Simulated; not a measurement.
# NaScO2 (R-3m): convergence test of the k-point mesh in Python

How fine a k-point mesh does NaScO2 (R-3m) need? Aim: a convergence test of the k-point mesh, for NaScO2 (R-3m), run from a script.

All numbers are computed with an electronic-structure code, driven from Python. Level of theory: DFT PBEsol, plane waves, PAW.

## (1) The structure

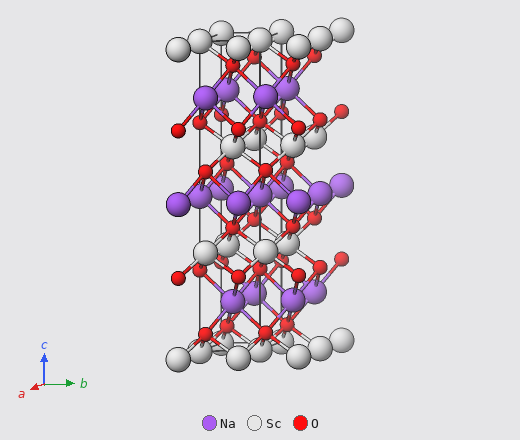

The structure that the script starts from, seen slightly off an axis (sodium purple, scandium white, oxygen red). 2×2×1 cells are drawn. The cell is the conventional one. Atoms on cell faces are repeated.

POSCAR_nasco2, read by the script:

```text
NaScO2
1.0
   1.58300000    0.91394548    5.42333333
  -1.58300000    0.91394548    5.42333333
   0.00000000   -1.82789095    5.42333333
Na Sc O
1 1 2
Direct
   0.50000000    0.50000000    0.50000000
   0.00000000    0.00000000    0.00000000
   0.26200000    0.26200000    0.26200000
   0.73800000    0.73800000    0.73800000
```

## (2) The code

File nasco2_kconv.py:

```python
"""Convergence of NaScO2 with the k-point mesh."""

import dft as az
from ase.io import read

atoms = read("POSCAR_nasco2", format="vasp")
xtal = az.Crystal.from_ase(atoms)

model = (
    xtal.calculation()
    .functional("pbesol")
    .pseudopotentials("paw")
    .occupations("fixed")
    .stress()
)

rows = []
for value in [1.0, 0.6, 0.4, 0.3]:
    report = model.kpoints(spacing=value).run(threads=1).report
    rows.append((value, report["free_energy_ev"] / len(report["lattice"]["sites"]), report["n_iterations"], sum(report["stress_gpa"][i][i] for i in range(3)) / 3, report["n_kpoints"]))

print("spacing (1/A)   F/atom (eV)    iterations       P (GPa)      k-points")
for row in rows:
    print(f"{str(row[0]):>12s}  {row[1]:12.5f}  {row[2]:12d}  {row[3]:12.3f}  {row[4]:12d}")

# differences from the last row
for row in rows[:-1]:
    shift = 1000 * (row[1] - rows[-1][1])
    print(f"{row[0]}: {shift:+.2f} meV/atom" + ("  (within 2 meV)" if abs(shift) < 2 else ""))
```

## (3) The input behind the calls

The engine receives this input (first run):

```yaml
crystal:
  lattice:
    - [1.583, 0.91394548, 5.42333333]
    - [-1.583, 0.91394548, 5.42333333]
    - [0.0, -1.82789095, 5.42333333]
  atoms:
    - { symbol: Na, position: [0.5, 0.5, 0.5] }
    - { symbol: Sc, position: [0.0, 0.0, 0.0] }
    - { symbol: O, position: [0.262, 0.262, 0.26200000000000007] }
    - { symbol: O, position: [0.738, 0.738, 0.738] }
kpoints:
  mp_grid:
    kspacing: 1.0
hamiltonian:
  xc: pbesol
  pseudopotentials:
    kind: paw
scf:
  occupations:
    method: fixed
output:
  stress: true
```

## (4) Launch

Command:

```console
> python nasco2_kconv.py
```

What it wrote:

```text
DeckWarning: basis.ecutwfc = 420 eV, auto-derived from the records' recommended cutoffs: set by Na (normal level)
spacing (1/A)   F/atom (eV)    iterations       P (GPa)      k-points
         1.0   -1178.84223             6        -5.050             6
         0.6   -1178.84982             6        -5.137            13
         0.4   -1178.85251             6        -5.176            32
         0.3   -1178.85264             6        -5.179            65
1.0: +10.41 meV/atom
0.6: +2.82 meV/atom
0.4: +0.12 meV/atom  (within 2 meV)
```

(Warnings from the package without file and line.)

Wall time 5.9 s (1 thread, shared host).

## (5) Inputs of later runs

The engine's inputs for the other runs:

Run 2, against run 1:

```diff
@@ -13 +13 @@
-    kspacing: 1.0
+    kspacing: 0.6
```

Run 3, against run 1:

```diff
@@ -13 +13 @@
-    kspacing: 1.0
+    kspacing: 0.4
```

Run 4, against run 1:

```diff
@@ -13 +13 @@
-    kspacing: 1.0
+    kspacing: 0.3
```

Lines on the test bed's own set-up are left out of the output.

## (6) What each run gave

The 4 runs, in the order started:

| run | k spacing | energy from run 4 (meV/atom) | pressure (GPa) | gap on the mesh (eV) | SCF cycles | CPU time (s) |
| --- | --- | --- | --- | --- | --- | --- |
| 1 | 1 | 10.41 | -5.05 | 3.99 | 6 | 0.53 |
| 2 | 0.6 | 2.82 | -5.14 | 3.71 | 6 | 0.55 |
| 3 | 0.4 | 0.12 | -5.18 | 3.72 | 6 | 1 |
| 4 | 0.3 | 0.00 | -5.18 | 3.72 | 6 | 1.9 |

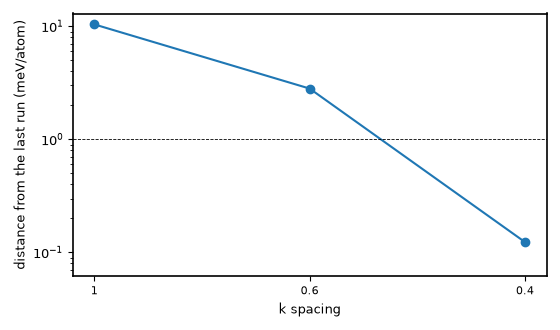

How far each run lies from the last one; the dashed line marks 1 meV/atom.

## (7) Outcome

| quantity | value |
| --- | --- |
| runs compared | 4 |
| last run but one, from the last | +0.12 meV/atom |
| within 5 meV/atom of the last run from | 0.6 |

What this shows: From a spacing of 0.4 (6×6×6) on it stays within 2 meV an atom of the value at a spacing of 0.3 (8×8×8); the first row (a spacing of 1.0 (3×3×3)) is off by 10.4 meV and the last but one by 0.12 meV. The pressure moves from -5.05 to -5.18 GPa. No spin polarisation was allowed. Pressure is positive in compression. At these settings the cell as given stands under about -5 GPa, so it isn't at this functional's equilibrium volume. Shifts are counted from the finest mesh, which is itself no proven limit.
